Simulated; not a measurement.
AlN

```
CELL_PARAMETERS angstrom
0.00000 -4.07063 0.00000
0.00000 0.00000 -4.07063
4.07063 0.00000 0.00000
ATOMIC_POSITIONS crystal
Al 0.25088 0.00000 0.75001
Al 0.75088 0.50000 0.75001
Al 0.74912 0.00000 0.24999
Al 0.24912 0.50000 0.24999
N 0.25467 0.00000 0.24243
N 0.75467 0.50000 0.24243
N 0.74533 0.00000 0.75757
N 0.24533 0.50000 0.75757
```

Space group C2/m; a cell that goes back to a database of computed crystals (as listed there, or changed since), not necessarily the ambient phase; not relaxed (largest force 0.8 eV/Å).

Computed with an electronic-structure code, DFT PBE, scalar-relativistic, plane waves, PAW.

The density is the valence pseudo-density of a PAW calculation; it isn't the true density close to the nuclei.

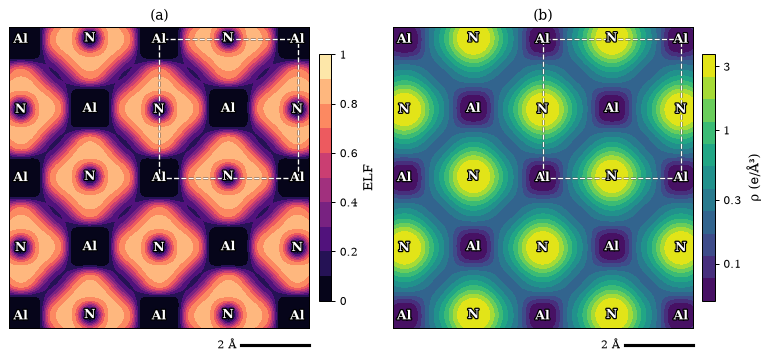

Figure 1. (a) ELF; (b) valence pseudo-density on the (100) plane of the conventional cell.

What do the fields say about this system?

The section cuts through Al and N sites.
Al–N (2.00 Å): ρ at the midpoint is about 0.54 e/Å³; the ELF peaks at about 0.85 in the valence shell of N, 0.8 Å from its nucleus, and is about 0.80 at the midpoint.
Al–N (2.04 Å): ρ at the midpoint is about 0.51 e/Å³; the ELF peaks at about 0.85 in the valence shell of N, 0.8 Å from its nucleus, and is about 0.80 at the midpoint.
Between the atoms the lowest density in this plane is 0.2 e/Å³.

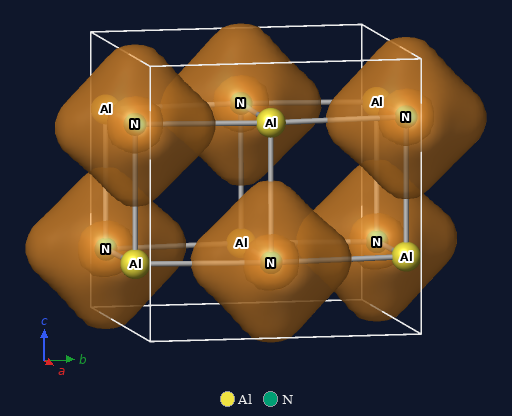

Figure 2. Isosurface of the electron localisation function at 0.65 (orange), seen slightly off an axis. Only the valence region is drawn (cores and ρ < 0.01 e/Å³ removed). Sticks mark near contacts.

Describe the localisation domains.

The ELF exceeds this value in four regions on N in which the atom's valence shell and bonds are merged, counted in one cell of 8 atoms. Regions shared between cells count once. Profiles from the grid: Al–N (2.06 Å): the ELF peaks at about 0.85 in the valence shell of N, 0.7 Å from its nucleus, and is about 0.80 at the midpoint.

Does the calculation give a band gap?

It is gapped, with a Kohn–Sham gap of 4.4 eV on the k-point mesh (the band edges may lie off the mesh, which would make the gap smaller).

The PBE single point behind this (4 atoms in its input) took 8.2 s on one thread of Arm Neoverse N1, with a peak memory of 0.33 GiB. Command: `dft run input.yaml --threads 1 --pin off --max-ram 2048MiB --backend cpu --events-out ev --progress --plain --runs-dir out`. The host was shared, so the time is rough. The program was a development build.
